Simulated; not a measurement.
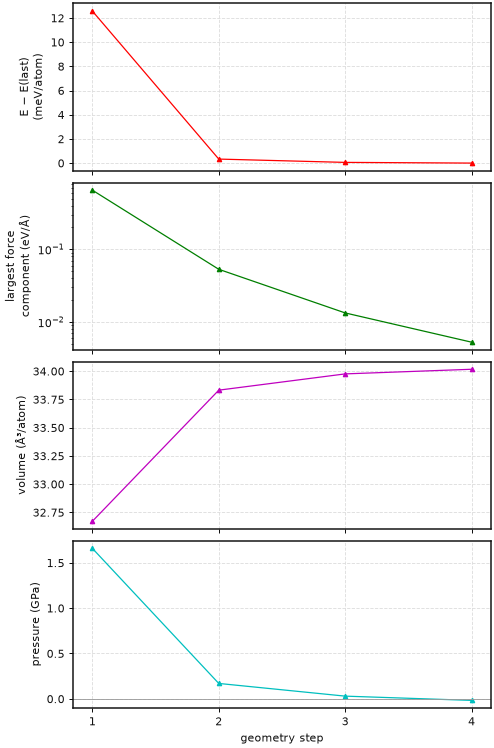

History of a geometry optimisation. Atoms and cell relax. A closing SCF on a freshly chosen basis isn't drawn.

```
crystal:
  lattice:
    - [0.0, 5.223569, 0.0]
    - [5.223569, 0.0, 0.0]
    - [2.611785, 2.611785, -8.381545]
  atoms:
    - { symbol: Cs, position: [0.357, 0.357, 0.286] }
    - { symbol: Cs, position: [0.643, 0.643, 0.714] }
    - { symbol: Cd, position: [0.0, 0.0, 0.0] }
    - { symbol: Cl, position: [0.149, 0.149, 0.702] }
    - { symbol: Cl, position: [0.851, 0.851, 0.298] }
    - { symbol: Cl, position: [0.5, 0.0, 0.0] }
    - { symbol: Cl, position: [0.0, 0.5, 0.0] }
  symmetry: { tolerance: 0.0003 }
kpoints:
  mp_grid: { grid: [4, 4, 4], shift: [0, 0, 0] }
magnetization:
  spin_polarized: false
scf:
  occupations: { method: gaussian, width: 0.0727 }
hamiltonian:
  pseudopotentials: { kind: paw }
  xc: r2scan
basis:
  ecutwfc: 500
output:
  forces: true
  stress: true
  eigenvalues: true
  write_density: true
  write_potential: true
  elf: true
  volumetric_format: npy
relax:
  max_steps: 40
  cell: {}
accuracy: high
```

Launched with:
```bash
dft run input.yaml --threads 1 --pin off --max-ram 2560MiB --backend cpu --events-out ev --progress --plain --runs-dir out
```

How did it end, and what did it gain?

The optimisation met its thresholds at geometry 4, counting the start as the first. The energy fell by about 13 meV/atom from the first step to the last. The largest force component goes from about 0.65 eV/Å at the start to 5 × 10⁻³ eV/Å at the end.

Was the starting cell too large or too small?

The volume grows from 32.7 to 34.0 Å³ per atom (+4 %), as the pressure goes from 1.7 GPa to about 0 GPa. The start was compressed.

The calculation behind this (7 atoms in its input) took 2.1 min (wall time) on one thread (processor not recorded). The program was a development build.
